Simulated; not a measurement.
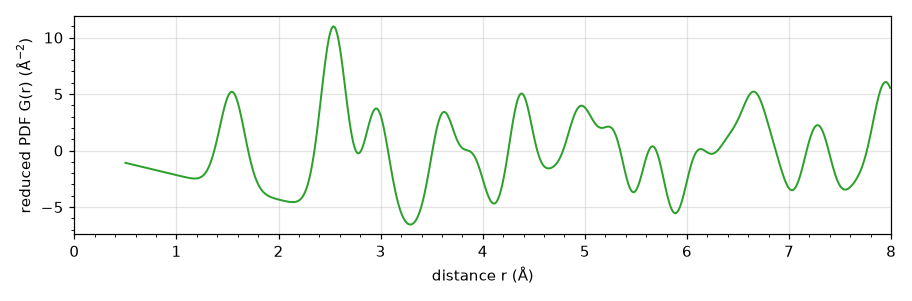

Computed neutron G(r), with each pair weighted by the product of the tabulated coherent neutron scattering lengths (natural isotope mix where the element has one) and a uniform peak width σ = 0.12 Å.

Candidate structures:

A. 
```
CELL_PARAMETERS angstrom
3.89566 0.00000 0.00000
0.00000 3.89566 0.00000
0.00000 0.00000 3.89566
ATOMIC_POSITIONS crystal
C 0.00000 0.00000 0.00000
C 0.50000 0.50000 0.50000
C 0.25000 0.00000 0.50000
C 0.75000 0.00000 0.50000
C 0.50000 0.25000 0.00000
C 0.50000 0.75000 0.00000
C 0.00000 0.50000 0.25000
C 0.00000 0.50000 0.75000
```

B. 
```cif
data_structure
_symmetry_space_group_name_H-M 'P6_3/mmc'
_symmetry_Int_Tables_number 194
_cell_length_a 2.5238
_cell_length_b 2.5238
_cell_length_c 4.1990
_cell_angle_alpha 90.000
_cell_angle_beta 90.000
_cell_angle_gamma 120.000
_cell_volume 23.16
loop_
_atom_site_label
_atom_site_type_symbol
_atom_site_symmetry_multiplicity
_atom_site_Wyckoff_symbol
_atom_site_fract_x
_atom_site_fract_y
_atom_site_fract_z
_atom_site_occupancy
C1 C 4 f 0.33333 0.66667 0.06269 1
```

Origins: A, the end point of a relaxation with the program, DFT, r2SCAN, plane waves (500 eV) with PAW, scalar-relativistic; the starting structure was generated, so it need not be a known form of this composition; B, the end point of a relaxation with DFT, RPBE, plane waves (420 eV) with PAW, scalar-relativistic.

Q: From which structure was the curve computed?

A: Candidate B, C, P6_3/mmc (first clear peaks at 1.55 Å (C–C) and 2.54 Å (C–C)). A would give first clear peaks at 2.25 Å (C–C) and 3.60 Å (C–C).

Wall times: RPBE relaxation (4 atoms), 3.1 s on 2 threads of Intel Xeon Platinum 8488C (Sapphire Rapids); r2SCAN relaxation (8 atoms), 27 s on 2 threads (processor not recorded). Each time covers all that its run computed. Some hosts were shared, so the times are rough. The program was a development build.
